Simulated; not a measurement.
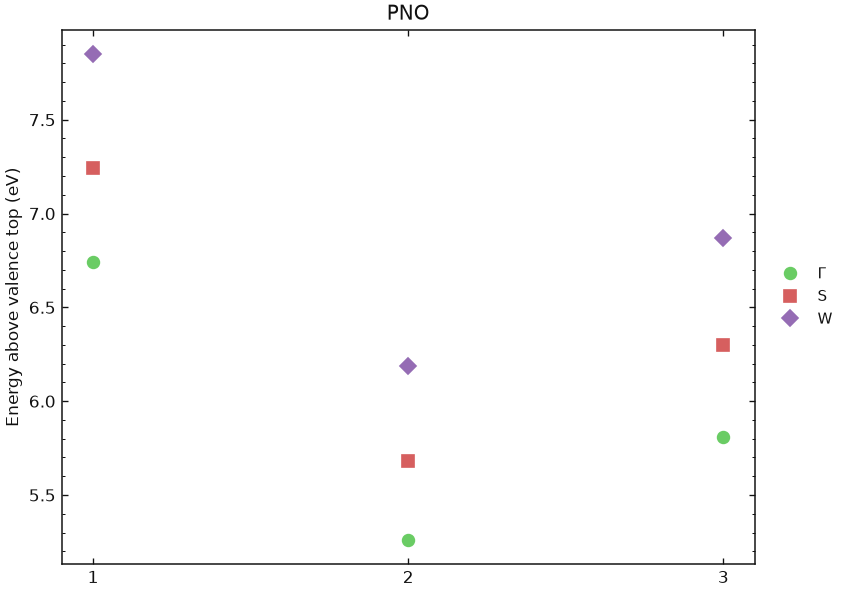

Lowest conduction level at each named k point, counted from the valence-band top at X, by several methods on one cell of PNO, space group I2_12_12_1, 6 atoms in the primitive cell, relaxed with r2SCAN; a = 4.79 Å, b = 4.79 Å, c = 4.79 Å, α = 124.74°, β = 120.28°, γ = 85.75°. All runs are without spin-orbit coupling and carry no moments. The names follow the standardised cell of this lattice; in reduced coordinates of the cell that was run, S is (0.5, 0, 0), W is (0.25, 0.25, 0.25) and X is (0.5, 0.5, −0.5). The cell is at 6 GPa in PBE.

> Which column is which method? They are r2SCAN, HSE06 and PBE.

1 is HSE06; 2 is PBE; 3 is r2SCAN.

| method | program | Γ (eV) | S (eV) | W (eV) |
| --- | --- | --- | --- | --- |
| PBE | unnamed code | 5.26 | 5.68 | 6.19 |
| r2SCAN | unnamed code | 5.81 | 6.30 | 6.87 |
| HSE06 | unnamed code | 6.74 | 7.24 | 7.85 |

> Does HSE06 shift these levels rigidly from PBE?

The shifts are +1.48 eV at Γ, +1.56 eV at S and +1.66 eV at W, and at points that aren't plotted +1.72 eV (R) and +1.58 eV (X): over the named points that both runs hold, a spread of 0.23 eV on a mean of 1.60 eV, so one shift describes them only roughly.

Settings. PBE: built-in PAW set, 8×8×8 k mesh, 420 eV cutoff, Fermi-Dirac smearing of 0.02 eV. r2SCAN: built-in PAW set, 8×8×8 k mesh, 500 eV cutoff, fixed occupations. HSE06: built-in PAW set, 4×4×4 k mesh, 420 eV cutoff, fixed occupations.

The cell comes from a database of computed structures, and whether it is the stable form of this composition wasn't checked. LDA, GGA and most meta-GGA functionals understate gaps. r2SCAN and HSE06: the PAW data sets were made with another functional. HSE06: the k mesh is coarse, so the values aren't converged, least of all with exact exchange. The names follow the standardised cell of this lattice; in reduced coordinates of the cell that was run, R is (0, 0.5, 0) and X is (0.5, 0.5, −0.5).

Wall-clock times with 6 atoms in the input: PBE single point, 5.2 s; r2SCAN single point, 11 s; HSE06 single point, 26 s. They ran on 4 threads of Arm Neoverse V2. Launch command: `dft run input.yaml --threads 4 --pin off --max-ram 4608MiB --backend cpu --events-out ev --progress --plain --runs-dir out`. This isn't a like-for-like benchmark. The hosts were shared with other jobs. The program was a development build.
